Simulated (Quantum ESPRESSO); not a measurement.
**Electronic-structure run, with input and output: CSO (part 2 of 2)**

Continued. System: CSO (3 atoms in the cell). Method: Kohn-Sham DFT of a periodic cell, PBEsol, GBRV 1.5 PBEsol, no spin polarisation (Quantum ESPRESSO 7.5); cutoff 612.26 eV, 7×7×7 k-mesh, fermi-dirac of 0.05 eV. The structure derives from a Materials Project entry.

Geometry of the input (Å; fractional positions):
```
3.2940  1.9018  2.0235
-3.2940  1.9018  2.0235
0.0000  -3.8036  2.0235
S  0.5410  0.5410  0.5410
O  0.9915  0.9915  0.9915
C  0.7977  0.7977  0.7977
```

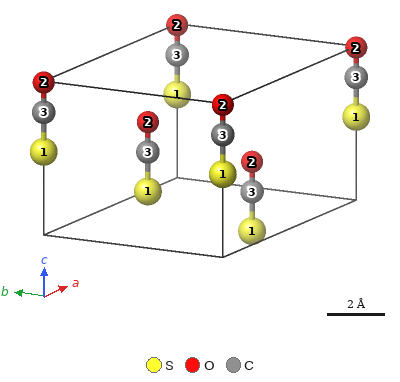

The structure (ball-and-stick view of the cell 3 times as large as that of the calculation, set on its symmetry axes, seen at an oblique angle; atoms are numbered from 1 in the order of the input).

**What the program printed, continued**
```
     iteration #  3     ecut=    45.00 Ry     beta= 0.50
     Davidson diagonalization with overlap
     ethr =  1.78E-03,  avg # of iterations =  1.0

     total energy              =     -67.66795028 Ry
     estimated scf accuracy    <       0.00968123 Ry

     iteration #  4     ecut=    45.00 Ry     beta= 0.50
     Davidson diagonalization with overlap
     ethr =  6.05E-05,  avg # of iterations =  3.6

     total energy              =     -67.66917137 Ry
     estimated scf accuracy    <       0.00134000 Ry

     iteration #  5     ecut=    45.00 Ry     beta= 0.50
     Davidson diagonalization with overlap
     ethr =  8.38E-06,  avg # of iterations =  3.7

     total energy              =     -67.66940336 Ry
     estimated scf accuracy    <       0.00022077 Ry

     iteration #  6     ecut=    45.00 Ry     beta= 0.50
     Davidson diagonalization with overlap
     ethr =  1.38E-06,  avg # of iterations =  2.7

     total energy              =     -67.66943748 Ry
     estimated scf accuracy    <       0.00000566 Ry

     iteration #  7     ecut=    45.00 Ry     beta= 0.50
     Davidson diagonalization with overlap
     ethr =  3.54E-08,  avg # of iterations =  4.5

     total energy              =     -67.66944101 Ry
     estimated scf accuracy    <       0.00000051 Ry

     iteration #  8     ecut=    45.00 Ry     beta= 0.50
     Davidson diagonalization with overlap
     ethr =  3.22E-09,  avg # of iterations =  2.0

     total energy              =     -67.66944107 Ry
     estimated scf accuracy    <       0.00000006 Ry

     iteration #  9     ecut=    45.00 Ry     beta= 0.50
     Davidson diagonalization with overlap
     ethr =  3.76E-10,  avg # of iterations =  2.0

     total energy              =     -67.66944109 Ry
     estimated scf accuracy    <          8.0E-10 Ry

     iteration # 10     ecut=    45.00 Ry     beta= 0.50
     Davidson diagonalization with overlap
     ethr =  5.03E-12,  avg # of iterations =  4.1

     End of self-consistent calculation

          k = 0.0000 0.0000 0.0000 (  2595 PWs)   bands (ev):

   -22.7762 -15.0898  -8.1599  -5.8954  -5.8954  -5.7962  -1.9033  -1.9033
     3.1827   3.1827   3.8417   6.8003   9.8454   9.8454

          k = 0.0000-0.1060 0.0996 (  2605 PWs)   bands (ev):

   -22.7746 -15.0881  -8.1022  -5.9831  -5.8979  -5.8472  -1.9627  -1.8785
     3.2050   3.2456   4.1922   6.7857   9.4454   9.7839

          k = 0.0000-0.2120 0.1992 (  2623 PWs)   bands (ev):

   -22.7710 -15.0843  -7.9522  -6.2222  -5.9344  -5.9035  -2.0890  -1.8220
     3.2547   3.4742   5.0046   6.7580   8.8259   9.0363

          k = 0.0000-0.3180 0.2989 (  2625 PWs)   bands (ev):

   -22.7681 -15.0812  -7.7983  -6.4496  -5.9969  -5.9079  -2.1839  -1.7758
     3.2941   3.6933   5.9589   6.7181   7.9302   8.4528

          k =-0.0918-0.0530 0.1992 (  2630 PWs)   bands (ev):

   -22.7727 -15.0913  -7.9539  -6.1139  -5.9750  -5.9081  -1.9887  -1.8892
     3.2859   3.4575   4.5402   6.8210   8.9832   9.4390

          k =-0.0918-0.1590 0.2989 (  2620 PWs)   bands (ev):

   -22.7692 -15.0856  -7.8022  -6.3531  -6.0420  -5.9282  -2.0754  -1.8493
     3.3584   3.6486   5.3604   6.7218   8.3032   8.9470

          k =-0.0918-0.2650 0.3985 (  2619 PWs)   bands (ev):

   -22.7667 -15.0754  -7.7929  -6.4390  -6.0580  -5.9326  -2.1423  -1.8042
     3.3366   3.7162   6.2401   6.5179   7.7793   8.5398

          k =-0.0918 0.3710-0.1992 (  2626 PWs)   bands (ev):

   -22.7671 -15.0683  -7.9441  -6.3219  -5.9829  -5.9251  -2.1286  -1.8052
     3.2636   3.5753   5.7451   6.7363   8.1876   8.6774

          k =-0.0918 0.2650-0.0996 (  2617 PWs)   bands (ev):

   -22.7702 -15.0698  -8.1001  -6.1443  -5.9254  -5.8450  -2.0381  -1.8553
     3.1963   3.3290   4.9943   6.6744   8.8049   9.6052

          k =-0.0918 0.1590 0.0000 (  2623 PWs)   bands (ev):

   -22.7735 -15.0786  -8.1604  -6.0079  -5.9136  -5.7786  -1.9425  -1.9071
     3.1328   3.2139   4.4019   6.6929   9.3897   9.8474

          k =-0.1836-0.1060 0.3985 (  2609 PWs)   bands (ev):

   -22.7661 -15.0727  -7.7903  -6.3577  -6.1731  -5.9444  -2.0372  -1.8843
     3.3936   3.7160   6.0093   6.5056   7.8416   8.9012

          k =-0.1836-0.2120 0.4981 (  2611 PWs)   bands (ev):

   -22.7641 -15.0551  -7.9329  -6.3062  -6.1470  -5.9383  -2.0395  -1.8662
     3.3189   3.6489   5.8505   6.9500   7.8318   8.7648

          k =-0.1836 0.4240-0.0996 (  2613 PWs)   bands (ev):

   -22.7647 -15.0462  -8.0893  -6.2849  -5.9999  -5.8880  -2.0218  -1.8697
     3.2433   3.4772   5.4420   6.9474   8.3732   9.1034

          k =-0.1836 0.3180 0.0000 (  2611 PWs)   bands (ev):

   -22.7674 -15.0528  -8.1552  -6.1970  -5.9590  -5.8153  -1.9782  -1.9084
     3.2228   3.3125   5.1582   6.7520   8.5821   9.7999

          k =-0.2754-0.1590 0.5977 (  2622 PWs)   bands (ev):

   -22.7623 -15.0355  -8.0809  -6.3446  -6.0478  -5.9039  -1.9628  -1.9065
     3.2397   3.5643   5.4460   7.0814   8.6018   8.8740

          k =-0.2754 0.4770 0.0000 (  2622 PWs)   bands (ev):

   -22.7625 -15.0315  -8.1431  -6.3474  -6.0015  -5.8570  -1.9541  -1.9095
     3.2097   3.4902   5.2992   7.0375   8.6986   9.4999

          k =-0.0000-0.0000 0.2989 (  2621 PWs)   bands (ev):

   -22.7707 -15.0932  -7.7970  -6.2983  -5.9927  -5.9927  -1.9294  -1.9294
     3.4861   3.4861   4.9008   6.8202   8.7531   8.7531

          k =-0.0000-0.1060 0.3985 (  2631 PWs)   bands (ev):

   -22.7675 -15.0810  -7.7772  -6.3652  -6.0868  -5.9978  -1.9953  -1.8490
     3.4133   3.6055   5.6428   6.6193   8.2713   8.4281

          k =-0.0000-0.2120 0.4981 (  2617 PWs)   bands (ev):

   -22.7655 -15.0637  -7.9226  -6.3208  -6.0487  -5.9866  -2.0391  -1.8071
     3.2945   3.5627   5.9591   6.7108   8.0888   8.2594

          k =-0.0000 0.4240-0.0996 (  2619 PWs)   bands (ev):

   -22.7662 -15.0543  -8.0867  -6.2533  -5.9674  -5.8931  -2.0282  -1.8386
     3.2305   3.3916   5.5138   6.8121   8.2199   9.0288

          k =-0.0000 0.3180 0.0000 (  2619 PWs)   bands (ev):

   -22.7691 -15.0600  -8.1577  -6.1353  -5.9545  -5.8032  -1.9689  -1.9189
     3.2087   3.2635   5.0430   6.6602   8.6849   9.8483

          k =-0.0000 0.2120 0.0996 (  2619 PWs)   bands (ev):

   -22.7719 -15.0765  -8.1040  -6.0356  -5.9578  -5.8413  -1.9849  -1.9059
     3.1531   3.3605   4.6585   6.6782   9.3512   9.4275

          k =-0.0918-0.0530 0.4981 (  2620 PWs)   bands (ev):

   -22.7648 -15.0615  -7.9118  -6.2023  -6.1928  -6.0261  -1.9341  -1.8604
     3.3559   3.5355   5.7911   6.7954   7.9937   8.4351

          k =-0.0918-0.1590 0.5977 (  2619 PWs)   bands (ev):

   -22.7631 -15.0416  -8.0708  -6.2840  -6.0617  -5.9448  -1.9503  -1.8644
     3.2615   3.4648   5.5562   7.1534   8.1114   8.6267

          k =-0.0918 0.4770 0.0000 (  2612 PWs)   bands (ev):

   -22.7636 -15.0364  -8.1474  -6.2741  -6.0202  -5.8544  -1.9641  -1.9264
     3.2693   3.3931   5.3821   7.0297   8.2002   9.6457

          k =-0.0918 0.3710 0.0996 (  2608 PWs)   bands (ev):

   -22.7660 -15.0500  -8.1031  -6.1935  -6.0024  -5.8879  -2.0375  -1.9240
     3.2804   3.4521   5.3569   6.7576   8.5253   9.3954

          k =-0.0918 0.2650 0.1992 (  2618 PWs)   bands (ev):

   -22.7685 -15.0719  -7.9588  -6.2128  -5.9995  -5.9388  -2.0950  -1.8807
     3.2946   3.5825   5.3412   6.6558   8.5404   9.4403

          k =-0.1836-0.1060 0.6974 (  2618 PWs)   bands (ev):

   -22.7612 -15.0256  -8.1397  -6.3367  -6.0535  -5.8777  -1.9474  -1.9297
     3.2545   3.4900   5.3611   7.1607   8.5842   9.1738

          k =-0.1836 0.5300 0.0996 (  2615 PWs)   bands (ev):

   -22.7613 -15.0282  -8.0962  -6.3245  -6.0446  -5.9248  -2.0235  -1.9597
     3.3412   3.5682   5.4435   7.1000   8.5230   9.4431

          k =-0.1836 0.4240 0.1992 (  2608 PWs)   bands (ev):

   -22.7633 -15.0472  -7.9597  -6.2949  -6.0756  -5.9893  -2.1270  -1.9255
     3.4177   3.6855   5.7702   6.9535   8.2356   8.9018

          k =-0.1836 0.3180 0.2989 (  2613 PWs)   bands (ev):

   -22.7657 -15.0681  -7.8129  -6.4144  -6.0440  -5.9714  -2.1795  -1.8575
     3.4012   3.7660   6.1705   6.6476   7.7370   9.1023

          k = 0.3672 0.2120-0.4981 (  2617 PWs)   bands (ev):

   -22.7610 -15.0360  -7.9579  -6.3046  -6.1685  -5.9854  -2.0720  -2.0014
     3.4637   3.7393   5.7311   7.1359   8.3960   8.7382

          k = 0.3672 0.1060-0.3985 (  2610 PWs)   bands (ev):

   -22.7630 -15.0538  -7.8205  -6.3692  -6.1730  -5.9899  -2.1480  -1.9490
     3.5064   3.8245   6.1709   6.8992   7.7069   8.9381

          k = 0.2754 0.1590-0.2989 (  2613 PWs)   bands (ev):

   -22.7653 -15.0648  -7.8219  -6.3333  -6.1310  -5.9749  -2.1254  -1.9400
     3.4582   3.7821   6.0569   6.5104   8.0101   9.1650

          k =-0.0000-0.0000 0.5977 (  2594 PWs)   bands (ev):

   -22.7623 -15.0395  -8.0622  -6.1765  -6.1765  -5.9919  -1.8919  -1.8919
     3.3771   3.3771   5.4784   7.5992   8.0805   8.0805

          k =-0.0000-0.1060 0.6974 (  2615 PWs)   bands (ev):

   -22.7606 -15.0231  -8.1391  -6.2678  -6.1359  -5.8886  -1.9517  -1.9480
     3.3652   3.4140   5.3557   7.7371   7.8991   8.9595

          k =-0.0000 0.5300 0.0996 (  2611 PWs)   bands (ev):

   -22.7609 -15.0250  -8.1038  -6.2597  -6.1006  -5.9286  -2.0590  -1.9914
     3.4517   3.5059   5.4838   7.3272   7.9868   9.8344

          k =-0.0000 0.4240 0.1992 (  2617 PWs)   bands (ev):

   -22.7630 -15.0436  -7.9717  -6.2142  -6.0982  -6.0351  -2.1367  -1.9853
     3.4798   3.6894   5.7911   6.8428   8.4319   8.7614

          k =-0.0918-0.0530 0.7970 (  2617 PWs)   bands (ev):

   -22.7586 -15.0137  -8.1029  -6.2864  -6.1515  -5.9407  -2.0516  -2.0403
     3.4899   3.5708   5.4022   7.5820   8.1691   9.6517

          k =-0.0918 0.5830 0.1992 (  2612 PWs)   bands (ev):

   -22.7586 -15.0207  -7.9797  -6.2722  -6.1386  -6.0872  -2.1560  -2.0868
     3.6359   3.7460   5.6894   7.3875   8.1319   9.4487

          k =-0.0918 0.4770 0.2989 (  2614 PWs)   bands (ev):

   -22.7605 -15.0385  -7.8454  -6.3271  -6.1432  -6.1065  -2.1986  -2.0453
     3.6538   3.8630   6.0752   7.0553   8.2672   8.5209

          k = 0.4590 0.2650-0.3985 (  2608 PWs)   bands (ev):

   -22.7584 -15.0267  -7.8554  -6.2770  -6.2444  -6.1141  -2.1938  -2.1324
     3.7452   3.8899   5.9475   7.2981   8.2330   8.8183

          k = 0.0000 0.0000 0.8966 (  2624 PWs)   bands (ev):

   -22.7565 -15.0088  -7.9888  -6.2292  -6.2292  -6.0926  -2.1712  -2.1712
     3.7518   3.7518   5.5803   7.8765   7.8765  10.1459

          k = 0.0000 0.6360 0.2989 (  2627 PWs)   bands (ev):

   -22.7564 -15.0146  -7.8711  -6.2505  -6.2122  -6.2098  -2.2389  -2.2045
     3.8628   3.8975   5.8304   7.6781   7.8775   9.7192

     the Fermi energy is     0.0452 ev

!    total energy              =     -67.66944109 Ry
     estimated scf accuracy    <          1.4E-10 Ry
     smearing contrib. (-TS)   =       0.00000000 Ry
     internal energy E=F+TS    =     -67.66944109 Ry

     The total energy is F=E-TS. E is the sum of the following terms:
     one-electron contribution =     -43.12814144 Ry
     hartree contribution      =      26.26776912 Ry
     xc contribution           =     -18.83663414 Ry
     ewald contribution        =     -31.97243463 Ry

     convergence has been achieved in  10 iterations

     Forces acting on atoms (cartesian axes, Ry/au):

     atom    1 type  1   force =     0.00000000    0.00000000   -0.00294923
     atom    2 type  2   force =     0.00000000   -0.00000000   -0.02193168
     atom    3 type  3   force =     0.00000000    0.00000000    0.02488091

     Total force =     0.033298     Total SCF correction =     0.000018

     Computing stress (Cartesian axis) and pressure

          total   stress  (Ry/bohr**3)                   (kbar)     P=       -5.09
  -0.00000600   0.00000000   0.00000000           -0.88        0.00        0.00
   0.00000000  -0.00000600  -0.00000000            0.00       -0.88       -0.00
   0.00000000  -0.00000000  -0.00009178            0.00       -0.00      -13.50

=------------------------------------------------------------------------------=
   JOB DONE.
=------------------------------------------------------------------------------=
```

**Summary**

```json
{"quantity": "outcome", "value": "converged"}
{"quantity": "space group (tolerance 0.01 Å)", "value": "R3m (160)"}
{"quantity": "electrons treated", "value": "16"}
{"quantity": "free energy", "value": "−920.6896 eV"}
{"quantity": "Fermi energy of the self-consistent step", "value": "0.045 eV"}
{"quantity": "gap on the k-point mesh", "value": "4.91 eV"}
{"quantity": "gap on the band path", "value": "4.89 eV"}
{"quantity": "pressure", "value": "−0.51 GPa"}
{"quantity": "largest force (length of the vector)", "value": "0.640 eV/Å"}
{"quantity": "hardware", "value": "2 threads of Arm Neoverse V2, 112 GiB of memory available, shared host"}
{"quantity": "wall time", "value": "32 s (CPU time 63 s)"}
{"quantity": "peak memory", "value": "0.36 GiB"}
```
